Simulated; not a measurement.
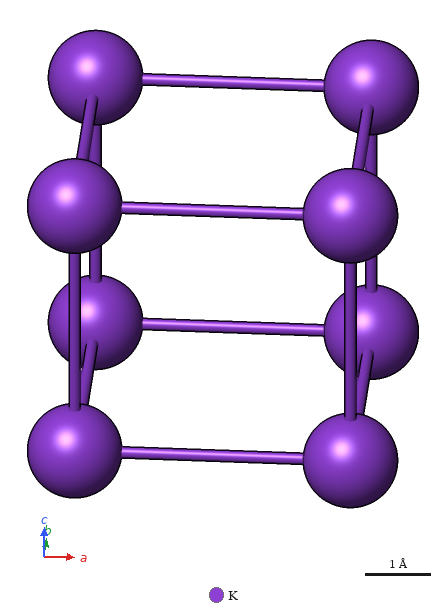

The starting point is a symmetric starting cell of K. The picture is a ball-and-stick view of the cell of the calculation, seen from a free direction.

These are results of an electronic-structure code, DFT PBEsol, scalar-relativistic, plane waves, PAW, not measurements. Settings: plane-wave cutoff 420 eV; k-point mesh 10 × 10 × 10; occupations gaussian; smearing width 0.1 eV; no spin polarisation.

Now this is done to it. All lengths are scaled by −2.4 % (volume −7.1 %), the atoms keeping their fractional coordinates. No relaxation follows. The starting cell wasn't computed here and needn't be at equilibrium, so the pressure needn't be due to the change alone.

Input file:
```yaml
crystal:
  lattice:
    - [4.205868228, 0.0, 0.0]
    - [0.0, 4.205868228, 0.0]
    - [0.0, 0.0, 4.205868228]
  atoms:
    - { symbol: K, position: [0.0, 0.0, 0.0] }
basis:
  ecutwfc: 420
kpoints:
  mp_grid: { grid: [10, 10, 10] }
hamiltonian:
  xc: pbesol
scf:
  occupations: { method: gaussian, width: 0.1 }
output:
  forces: true
  stress: true
  eigenvalues: true
```

Run as
```bash
dft run input.yaml --threads 1 --pin off --max-ram 1331MiB --backend cpu --events-out ev --progress --plain --runs-dir out
```

Q: What is the effect?

A: Among the bonded contacts that change: K–K 4.310 → 4.206 Å. The space group stays Pm-3m (No. 221). The pressure is 0.1 GPa (not all of it need come from the change, since the unchanged cell can be under pressure at this level too). All forces vanish by symmetry.

Drawn alike, the variant:

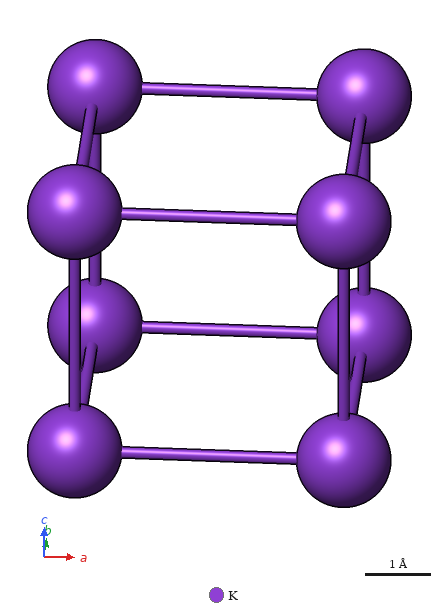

Run time: the PBEsol single point behind this took 3.1 s of wall time on one thread (processor not recorded). The program was a development build.
